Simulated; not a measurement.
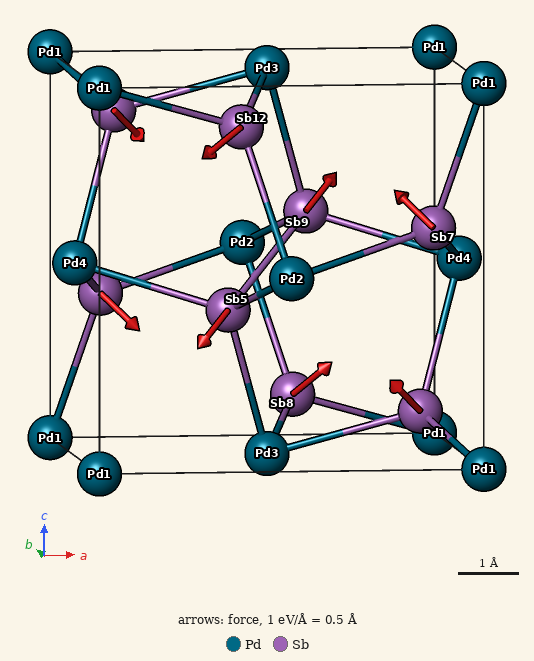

Starting geometry of crystalline Sb₂Pd (set up in Pa-3) with the computed forces as red arrows. A ball-and-stick model of the cell of the calculation, seen from a free direction.

The start goes back to a measured structure.

Level of theory: DFT, PAW plane waves, PBE. Settings: plane-wave cutoff 420 eV; k-point mesh 5 × 5 × 5; occupations fermi dirac; smearing width 0.1 eV; no spin polarisation; cell and atoms relaxed; force threshold 0.03 eV/Å; at most 60 steps.

> Is this structure relaxed? If not, where do the atoms go?

It isn't relaxed: the largest force vector, on Sb atoms, is 2.09 eV/Å. The atoms end up moving mostly along the starting forces (cosine between the two patterns 1.00). The energy falls by 0.922 eV per cell of the calculation in 4 accepted moves (5 points after the start). The largest force component goes from 1.2 to 0.00028 eV/Å. Pressure: 3.69 GPa at the start and 0.01 GPa at the end. The SCF was repeated once at an unchanged geometry on a basis and grid sized afresh for the cell, which shifted the energy by 1.5 meV per cell of the calculation at most. The largest moves relative to the cell, 0.12 Å, are those of Sb atoms. Pd stays in place. Cell: a = b = c 6.532 → 6.569 Å (+0.6 %). Volume +1.7 %. Some distances before and after: Sb–Sb 2.625 → 2.885 Å, Pd–Sb 2.727 → 2.720 Å. Among the angles between lasting bonds that change: Pd–Sb–Sb 102.1° → 99.6°. The space group stays Pa-3 (No. 205).

Cost: the run behind this (12 atoms in its input) needed 2.1 min of wall time on 2 threads of Arm Neoverse V1, with a peak memory of 0.83 GiB. Command: `dft run input.yaml --threads 2 --pin off --max-ram 3584MiB --backend cpu --events-out ev --progress --plain --runs-dir out`. The host was shared, so the time is rough. The program was a development build.
